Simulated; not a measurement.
# Optical-spectrum calculation, with input and output: CoO

System: CoO (2 atoms in the cell).
Method: DFT PBE+U, scalar-relativistic, plane waves, PAW, Ueff = 3.32 eV on Co d, spin-polarised.

The structure derives from an entry of the Crystallography Open Database. It belongs to a series of runs on one base structure; here: independent-particle dielectric function. Figures and captions count atoms from 1; the log counts them from 0 in places.

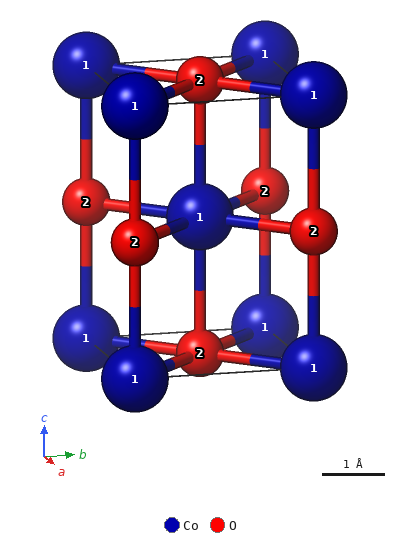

Figure 1. The input geometry (ball-and-stick view of the cell 2 times as large as that of the calculation, set on its symmetry axes, seen slightly off an axis; atoms are numbered from 1 in the order of the input).

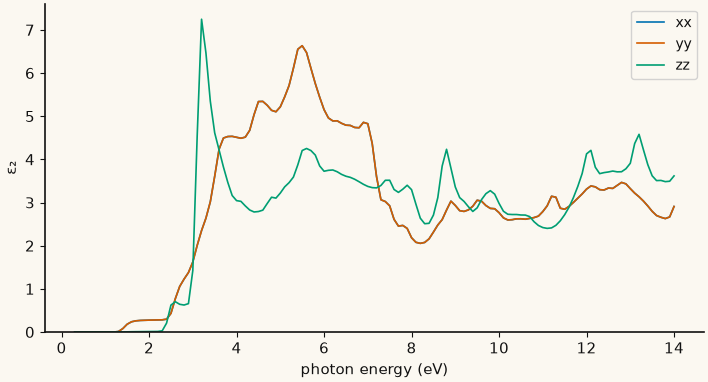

Figure 2. Imaginary part of the dielectric function from interband transitions of independent particles. Its largest value, about 5.8 on average over the axes, is at 5.5 eV.

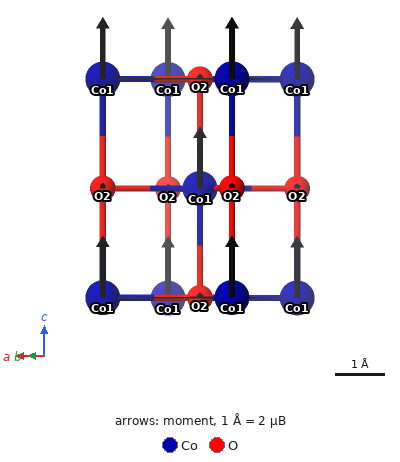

Figure 3. Magnetic moments of the sites as black arrows (ball-and-stick view of the cell 2 times as large as that of the calculation, set on its symmetry axes, seen at an oblique angle; atoms are numbered from 1 in the order of the input); small moments hardly show. The run is collinear, so the axis drawn is arbitrary. Site moments: Co1 (2.58 μB); O2 (0.24 μB). They are counted near the atoms and needn't add up to the moment of the cell.

The input that produced these results follows, with the program's output.

The input
```yaml
crystal:
  lattice:
    - [-1.4988479115, 1.4988479115, 2.2653713725]
    - [1.4988479115, -1.4988479115, 2.2653713725]
    - [1.4988479115, 1.4988479115, -2.2653713725]
  atoms:
    - { symbol: Co, position: [0.0, 0.0, 0.0], spin: 2.84 }
    - { symbol: O, position: [0.5, 0.5, 0.0], spin: 0.26 }
basis:
  ecutwfc: 420
kpoints:
  mp_grid: { grid: [16, 16, 16] }
hamiltonian:
  xc: pbe
  hubbard: { sites: [{ species: Co, l: d, u_eff: 3.32 }] }
scf:
  occupations: { method: gaussian, width: 0.01 }
  n_extra_bands: 12
output:
  eigenvalues: true
  populations: true
  optics: { e_range: [0, 14], sigma: 0.1, nscf_kmesh: { grid: [28, 28, 28] } }
magnetization:
  spin_polarized: true
checkpoint:
  read: start.run
  write: ck
  compress: false
  write_wavefunctions: false
  write_every: 100000
```

Run as:
```bash
dft run input.yaml --threads 1 --pin off --max-ram 3072MiB --backend cpu --events-out ev --progress --plain --runs-dir out
```

Log
```
Warning: checkpoint.read: basis.xc_grid differs: saved 2, current 1 (points along each axis for each point of the dense box; where the key is left out runs that use forces, runs that use the stress, dielectric runs by a finite field, finite-displacement phonons, runs of phonons.displacement_patterns under a GGA or a meta-GGA, phonons by method: dfpt, dielectric runs by the response, runs on support functions, runs on PAW files under a meta-GGA or a hybrid on one, runs at kind: all_electron or under a hybrid on a GGA, runs under a text's formulas of a gradient, and runs on PAW files that evaluate rPW86 or Becke's exchange or LYP's correlation can take a finer level, which can go by the root key accuracy; a number is taken as typed: the saved number, typed, holds this deck to the state's level, where the deck is accepted there); the SCF iterates at this deck's level from the saved density; a trajectory continued from that state goes on on another energy surface; basis.xc_grid: 2, typed and accepted, keeps it on the saved one
Co: projections on atomic orbitals take those of the free atom [Ne] 3s2 3p6 3d7 4s2, of charge +0.00 (hamiltonian.pseudopotentials.projection_atoms); the dataset's partial waves leave at most 1.4e-6 of an orbital's norm unspanned inside its sphere
O: projections on atomic orbitals take those of the free atom [He] 2s2 2p4, of charge +0.00 (hamiltonian.pseudopotentials.projection_atoms); the dataset's partial waves leave at most 1.9e-8 of an orbital's norm unspanned inside its sphere
scf.n_extra_bands = 12 over 12 filled bands (N_el = 23.0): the run solves 24 bands
Engine: dft, x86_64-unknown-linux-gnu
Pseudopotentials: kind: paw
Pseudopotential: Co, paw, valence charge 17, recommended cutoff 420 eV (normal), Co.paw
Pseudopotential: O, paw, valence charge 6, recommended cutoff 420 eV (normal), O.paw
Functional definition: PBE
  parameter kappa = 0.804
  parameter beta = 0.06672455060314922
  exchange = pbe_x(kappa = kappa, mu = beta*pi^2/3)
  correlation = pbe_c(beta = beta)
Crystal: 2 atoms, lattice volume = 20.357 Å³
Basis set: ecut = 420 eV, 379 PW (Γ)
Bands: 24, of which v1, the nominal top of the filled ones, is band 12 counted from 1 (11 counted from 0)
Symmetry: 16 space group operations
Space group: I4/mmm (ITA 139), of the structure as read, at distance tolerance 2.7e-5 Å
Magnetic group: BNS 139.531 (UNI 1191), of the structure as read, at distance tolerance 2.7e-5 Å
k-points: 349 of 4096
Non-local potential: Co, projectors of the file, l = 0: 3, l = 1: 2, l = 2: 3, l = 3: 1
Non-local potential: O, projectors of the file, l = 0: 2, l = 1: 2, l = 2: 1
PAW form: soft (Blöchl's): semilocal exchange-correlation on the pseudo side does not see the compensation charge
PAW one-centre angular grid: Co, 590 points (default); XC on 64 Gauss nodes
PAW one-centre angular grid: O, 110 points (default); XC on 64 Gauss nodes
Initial density: read from a saved state, or passed on in memory by an earlier SCF of this step, an earlier step, the calling program or the single point that the run made first
Starting moments: Σ|m| = 3.1 μB on 2 of 2 sites; this step starts from the density that it was given
Initial wavefunctions: pseudopotential atomic-orbital guess
Functional: x = pbe(κ = 0.804, μ = 0.2195149727645171), c = pbe(β = 0.06672455060314922)
iter 1 solved again at ethr=6.73e-9 eV; its pass at ethr=3.10e-3 eV (dr2=1.55e-6 eV) is discarded
SCF iter   1: F=—  HF=-5691.273204 eV  |F-HF|=—  |Δ(HF+E_count)|=         —  Δρ=4.74e-7 (↑4.74e-7 ↓3.38e-7)  dr2=4.44e-11  dr2_m=3.62e-12  M=3.000 μB ∫|m|=3.001 μB  β_m=0.30  ethr=6.73e-9  ⟨swp⟩=3.8  Hψ=123835  notcnv=0  defer=1
preconditioner: auto → none  [insulator: Δε(μ)=0.139 eV  Ē_g=24.560 eV  σ=0.010 eV  W_gap=1.00  n_scr=10 (ndim 8)  ℏωp=31.9 eV  f_vac=0.000  D(μ)=0.00/eV (n_scr^D=0)  ε∞_Penn≈2.7]
SCF iter   2: F=—  HF=-5691.273204 eV  |F-HF|=—  |Δ(HF+E_count)|=   1.18e-7  Δρ=4.11e-7 (↑2.80e-7 ↓4.11e-7)  dr2=2.82e-11  dr2_m=6.90e-12  M=3.000 μB ∫|m|=3.001 μB  β_m=0.34  ethr=1.00e-12  ⟨swp⟩=2.9  Hψ=28186  notcnv=0
SCF iter   3: F=-5691.273204 eV  HF=-5691.273204 eV  |F-HF|=1.18e-11  |Δ(HF+E_count)|=  1.64e-11  Δρ=2.27e-7 (↑2.27e-7 ↓1.86e-7)  dr2=5.42e-12  dr2_m=2.89e-12  M=3.000 μB ∫|m|=3.001 μB  ethr=1.00e-12  ⟨swp⟩=1.1  Hψ=36541  notcnv=0
SCF 1 converged in 3 iterations: F = -5691.273204 eV  dr2 = 5.42e-12
  greatest PAW one-centre occupation: 1.004 electrons in one spin orbital (limit 2), on the Co atom at site 0 (counted from 0), in its partial waves of l = 1
Symmetry: 4 space group operations
k-points: 1098 of 4096
Initial wavefunctions: those read from a saved state, or passed on in memory by an earlier step or the calling program
iter 1 solved again at ethr=1.00e-12 eV; its pass at ethr=4.35e-6 eV (dr2=5.83e-12 eV) is discarded
SCF iter   1: F=—  HF=-5691.273204 eV  |F-HF|=—  |Δ(HF+E_count)|=         —  Δρ=2.31e-7 (↑2.31e-7 ↓1.92e-7)  dr2=5.83e-12  dr2_m=2.93e-12  M=3.000 μB ∫|m|=3.001 μB  ethr=1.00e-12  ⟨swp⟩=1.0  Hψ=254709  notcnv=0
SCF iter   2: F=-5691.273204 eV  HF=-5691.273204 eV  |F-HF|=7.28e-12  |Δ(HF+E_count)|=  1.73e-11  Δρ=1.78e-7 (↑8.63e-8 ↓1.78e-7)  dr2=1.04e-11  dr2_m=4.43e-13  M=3.000 μB ∫|m|=3.001 μB  ethr=1.00e-12  ⟨swp⟩=1.0  Hψ=184437  notcnv=0
SCF 2 converged in 2 iterations: F = -5691.273204 eV  dr2 = 1.04e-11
NSCF: frozen V_eff on 1639 k-points
Optics k sum: 0 of 1639 k-points
Optics k sum: 82 of 1639 k-points
Optics k sum: 164 of 1639 k-points
Optics k sum: 246 of 1639 k-points
Optics k sum: 328 of 1639 k-points
Optics k sum: 410 of 1639 k-points
Optics k sum: 492 of 1639 k-points
Optics k sum: 574 of 1639 k-points
Optics k sum: 656 of 1639 k-points
Optics k sum: 738 of 1639 k-points
Optics k sum: 820 of 1639 k-points
Optics k sum: 902 of 1639 k-points
Optics k sum: 984 of 1639 k-points
Optics k sum: 1066 of 1639 k-points
Optics k sum: 1148 of 1639 k-points
Optics k sum: 1230 of 1639 k-points
Optics k sum: 1312 of 1639 k-points
Optics k sum: 1394 of 1639 k-points
Optics k sum: 1476 of 1639 k-points
Optics k sum: 1558 of 1639 k-points
Optics k sum: 1639 of 1639 k-points
SCF converged after 3 iterations
Magnetization: 3.0000 μB (13.0000 up, 10.0000 down)
Absolute magnetization: 3.0007 μB (∫|ρ↑−ρ↓|, with the PAW one-centre terms)
Spin contamination: 0.0030 ħ² per cell (⟨S²⟩ above its minimum at these occupations)
Per-site moments (μB) at R_I (Å): [(2.5832414923287614, 0.874372555805879), (0.23569259587954786, 0.874372555805879)]
Free energy (F): -5691.273204 eV
Harris-Foulkes:  -5691.273204 eV  (|F-HF|=1.18e-11)
Internal energy: -5691.273204 eV  (E = F + TS)
E sigma→0 (E₀):  -5691.273204 eV
Fermi energy:    12.468194 eV
--- Per-component energies (eV) ---
  E_band       = -337.163289
  E_kinetic    = 615.702081
  E_local      = -3516.146653  (includes V_loc(G=0)·N_el)
  E_nonlocal   = 514.693643
  E_hartree    = 1440.793645
  E_xc         = -228.230748
  E_vxc        = -293.213565  (∫ρ·V_xc dr)
  E_hubbard    = 0.485950  (on-site DFT+U / exact-exchange correction)
  E_vhub       = -11.125746  (the Hubbard potential's part of the band-sum identity)
  E_paw        = -1677.104432  (= ΣΔE_a)
  E_vpaw       = -528.662857  (= ΣTr[D̂ρ^β])
  E_aug_tail   = 0.002455  (compensation charges beyond the density's cutoff)
  E_ewald      = -2841.469145
  E_smearing   = -0.000000  (= −TS)
  E_closure    = 0.000000  (closes the sum)
  Σ components = -5691.273204   (vs F -5691.273204, Δ=0.00e0)
--- Band table (eV; the first three rows and the last of 698) ---
  k-point 0 ↑: bands = ["-84.2166", "-48.0318", "-48.0318", "-46.3287", "-6.6875", "6.8008", "7.4372", "8.0623", "8.6919", "8.6919", "10.0694", "10.0694", "10.4808", "13.6362", "29.4453", "29.9021", "30.7924", "30.7924", "32.0027", "33.7183", "33.7183", "35.5471", "38.1138", "44.3027"]
  k-point 1 ↑: bands = ["-84.2164", "-48.0329", "-48.0324", "-46.3291", "-6.6320", "6.7956", "7.2148", "8.0295", "8.6371", "8.6580", "10.0310", "10.0746", "10.5450", "14.0914", "28.4304", "29.5132", "29.8128", "32.0964", "32.3000", "33.2521", "34.3791", "35.8176", "39.0094", "44.2337"]
  k-point 2 ↑: bands = ["-84.2160", "-48.0360", "-48.0342", "-46.3301", "-6.4776", "6.6466", "6.7927", "8.0246", "8.5215", "8.5621", "9.9893", "10.0701", "10.6774", "15.1668", "27.2099", "28.7007", "28.8132", "29.8642", "34.1777", "35.1770", "35.8983", "36.1504", "40.3822", "44.0246"]
  k-point 348 ↓: bands = ["-80.9443", "-44.4825", "-44.4825", "-43.9070", "-5.0965", "6.9615", "9.5199", "9.5199", "11.1496", "11.1496", "12.5371", "13.9524", "15.6981", "19.3022", "22.4083", "25.6024", "29.1518", "29.1518", "39.5040", "43.2518", "43.9494", "43.9494", "44.4435", "47.9097"]
Occupation matrices written to [file]
--- Löwdin populations: 2 sites ---
  site symbol       q [e]    m [muB]
     0     Co     15.8100     2.6949
     1      O      7.0631     0.2995
  spilling = 0.005517 (of n_electrons = 23.000000)
```

Key numbers

| quantity | value |
| --- | --- |
| outcome | converged |
| space group (tolerance 0.01 Å) | I4/mmm (139) |
| electrons treated | 23 |
| free energy | −5691.2732 eV |
| Fermi energy | 12.468 eV |
| gap on the k-point mesh | 0.14 eV |
| net moment of the cell | 3.00 μB |
| integrated absolute moment | 3.00 μB |
| hardware | 1 thread of Intel Xeon @ 2.50GHz (Skylake/Cascade Lake), 192 GiB of memory available, shared host |
| wall time | 15 min |
| peak memory | 2.2 GiB |

Remarks

The electronic state found may not be the lowest one. Notes on the run: the search outside the symmetry group is no proof of a minimum; no lower state was ruled out.
